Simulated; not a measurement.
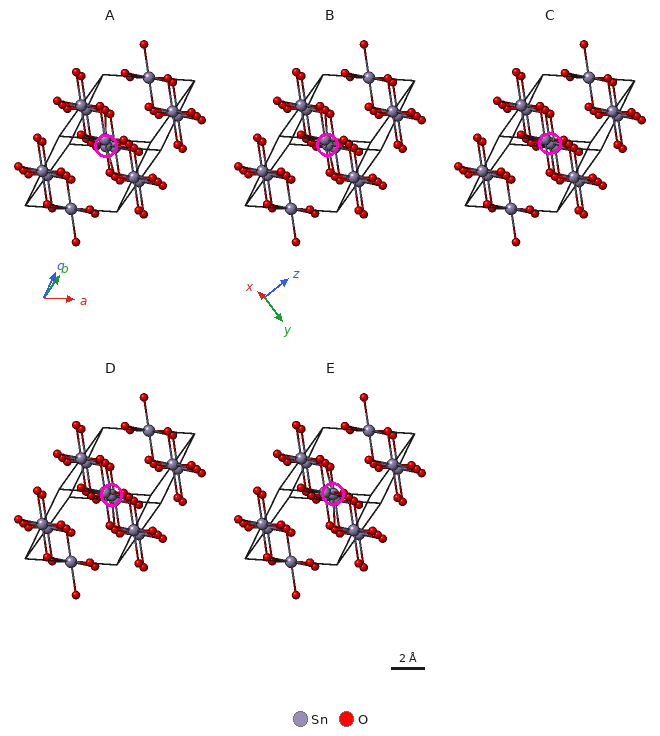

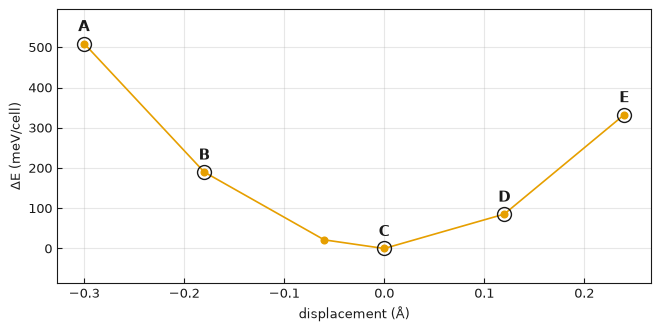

Energy scan for solid SnO$_{2}$ (R-3m), in which a Sn atom (one in each cell of 12 atoms) is moved along Cartesian [0 0 1], all else fixed. The lettered frames are marked on the plot. The picture is a ball-and-stick view of the cell of the calculation, seen from a free direction. The ringed atoms are those of the scanned coordinate.

Level of theory: DFT r2SCAN, scalar-relativistic, plane waves, PAW. Set-up: plane-wave cutoff 500 eV; k-point mesh 6 × 6 × 6; occupations gaussian; smearing width 0.05 eV; no spin polarisation. Energies (free energies at the smearing named) are counted from the relaxed crystal.

### Describe the profile.

Of the computed points the lowest is at the displacement 0.00 Å, 0 meV/cell. At the ends of the scan the energy is 509 meV/cell (−0.30 Å) and 333 meV/cell (0.24 Å). A fit over the points gives a curvature at zero of about 12 eV/Å². At the highest point the shortest interatomic distance is 1.97 Å, against 2.09 Å in the reference. The distortion takes the space group from R-3m to R3m.

The computed points:

| displacement (Å) | ΔE (meV/cell) |
| --- | --- |
| −0.30 | 509 |
| −0.18 | 190 |
| −0.06 | 21 |
| 0.00 | 0 |
| 0.12 | 85 |
| 0.24 | 333 |

Cost: 6 of the runs behind this (r2SCAN single point; inputs of 12 atoms) took 39 to 83 s of wall time each (median 59 s), on one thread of Arm Neoverse V1. Launch command: `dft run input.yaml --threads 1 --pin off --max-ram 2560MiB --backend cpu --events-out ev --progress --plain --runs-dir out`. The hosts were shared, and the program was a development build.
